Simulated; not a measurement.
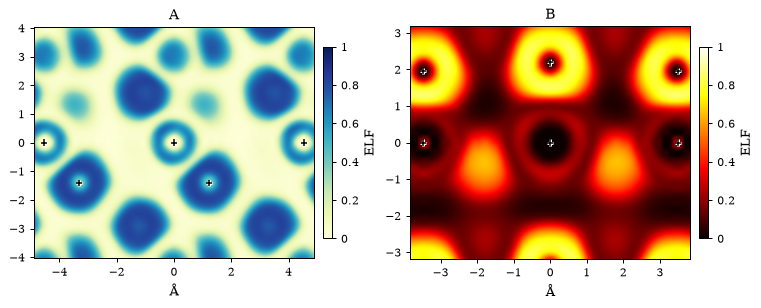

The electron localisation function of 2 systems, each on a plane through atoms (crosses mark nuclei in the plane).

Level of theory: DFT, r2SCAN, plane-wave PAW, default files, scalar-relativistic, frozen cores.

System 1: TiO2, the (011) plane of the conventional cell. Space group Pbcn; a cell that goes back to a database of computed crystals (as listed there, or changed since), not necessarily the ambient phase; computed without spin polarisation.

```xyz
12
Lattice="4.5453 0.0000 0.0000 0.0000 5.5196 0.0000 0.0000 0.0000 4.9092" Properties=species:S:1:pos:R:3 pbc="T T T"
Ti    2.2727    3.7146    3.6819
Ti    0.0000    4.5648    1.2273
Ti    2.2727    1.8050    1.2273
Ti    0.0000    0.9548    3.6819
O     3.3115    3.4127    0.3994
O     1.0388    4.8668    4.5098
O     3.5065    4.8668    2.8540
O     1.2338    3.4127    2.0552
O     3.3115    2.1069    2.8540
O     1.0388    0.6529    2.0552
O     3.5065    0.6529    0.3994
O     1.2338    2.1069    4.5098
```

System 2: In3GaN4, the (100) plane of the conventional cell. Space group P6₃mc; a cell that goes back to a database of computed crystals (as listed there, or changed since), not necessarily the ambient phase; computed pressure about −5 GPa in this cell.

```xyz
16
Lattice="6.9715 0.0000 0.0000 -3.4857 6.0375 0.0000 0.0000 0.0000 5.6681" Properties=species:S:1:pos:R:3 pbc="T T T"
In   -1.7121    5.0135    2.8288
In    1.7121    5.0135    2.8288
In    0.0000    2.0480    2.8288
In    3.4857    3.9894    5.6629
In    1.7736    1.0240    5.6629
In    5.1978    1.0240    5.6629
Ga    3.4858    2.0125    2.8305
Ga    0.0000    4.0250    5.6646
N    -1.6352    4.9691    5.0206
N     1.6352    4.9691    5.0206
N     0.0000    2.1368    5.0206
N     3.4858    2.0125    4.7956
N     0.0000    4.0250    1.9616
N     3.4857    3.9007    2.1866
N     1.8505    1.0684    2.1866
N     5.1210    1.0684    2.1866
```

### Match each panel to its system.

Panel A is system 1, TiO2: the plane holds Ti and O. Ti–O (1.88 Å): the ELF peaks at about 0.80 in the valence shell of O, 0.6 Å from its nucleus, and is about 0.25 at the midpoint (no localised pair shows between them). Panel B is system 2, In3GaN4: the plane holds In, Ga and N. Ga–N (1.97 Å): the ELF peaks at about 0.85 in the valence shell of N, 0.7 Å from its nucleus, and is about 0.45 at the midpoint.

Timing: of two timed runs behind this (inputs of 12 to 16 atoms), the shorter needed 10 s of wall time and the longer 40 s, on one thread of AMD EPYC 9R45 (Zen 5). Launch command: `dft run input.yaml --threads 1 --pin off --max-ram 3072MiB --backend cpu --events-out ev --progress --plain --runs-dir out`. The hosts were shared with other jobs. The program was a development build.
